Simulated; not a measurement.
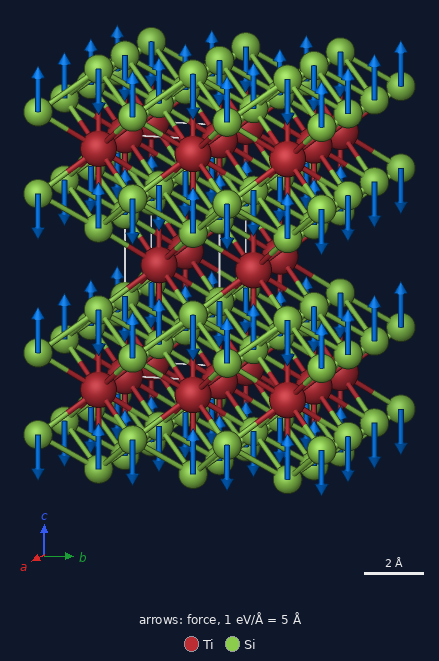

Starting geometry of a crystal of TiSi2 (set up in Immm) with the computed forces as blue arrows. A ball-and-stick model of the conventional cell (2 times the calculation's cell), repeated 2 × 2 × 1 with one cell outlined, seen slightly off an axis. Lengths and directions refer to the drawn axes.

The run lets cell and atoms move.

Theory: Kohn-Sham DFT of a periodic cell, PBE, DFT+U, built-in PAW.

The input:
```yaml
crystal:
  lattice:
    - [-1.472872, 1.71213, 4.212083]
    - [1.472872, -1.71213, 4.212083]
    - [1.472872, 1.71213, -4.212083]
  atoms:
    - { symbol: Ti, position: [0.0, 0.0, 0.0] }
    - { symbol: Si, position: [0.670078, 0.670078, 0.0] }
    - { symbol: Si, position: [0.329922, 0.329922, 0.0] }
hamiltonian:
  xc: pbe
  pseudopotentials: { kind: paw }
  hubbard: { sites: [{ species: Ti, l: d, u_eff: 6.0 }] }
kpoints:
  mp_grid: { grid: [12, 12, 12] }
scf:
  occupations: { method: fermi_dirac, width: 0.05 }
output:
  forces: true
  stress: true
  eigenvalues: true
relax:
  f_tol: 0.01
  max_steps: 40
  cell: { stress_tol: 0.05 }
```

Launched with:
```bash
dft run input.yaml --threads 2 --pin off --max-ram 5632MiB --backend cpu --events-out ev --progress --plain --runs-dir out
```

Q: Is this structure relaxed? If not, where do the atoms go?

A: It isn't relaxed: the largest force vector, on Si atoms, is 0.32 eV/Å. The atoms end up moving mostly along the starting forces (cosine between the two patterns 1.00). The energy falls by 0.240 eV per cell of the calculation in 16 accepted moves (19 points after the start). Largest force component: 0.32 eV/Å at the start, 0.0005 eV/Å at the end. The pressure goes from 5.73 to 0.01 GPa. The line search rejected the trial step at point 12 of the run, counted from 0. At 2 points the geometry stayed and the basis and grid were re-selected for the new cell (energy shift of 7.2 meV per cell of the calculation at most each time). The largest moves relative to the cell, 0.24 Å, are those of Si atoms. Ti stays in place. Cell: a 2.946 → 3.168 Å (+7.6 %), b 3.424 → 3.269 Å (−4.5 %), c 8.424 → 9.557 Å (+13.4 %). Volume +16.5 %. Near-neighbour distances that change, for instance: Si–Si 2.866 → 3.735 Å, Si–Ti 2.675 → 2.944 Å, Ti–Ti 2.946 → 3.168 Å, Si–Ti 2.779 → 2.911 Å. The space group stays Immm (No. 71). The run took 2.2 min on 2 threads of Arm Neoverse V2 (shared host), peak memory 0.71 GiB.
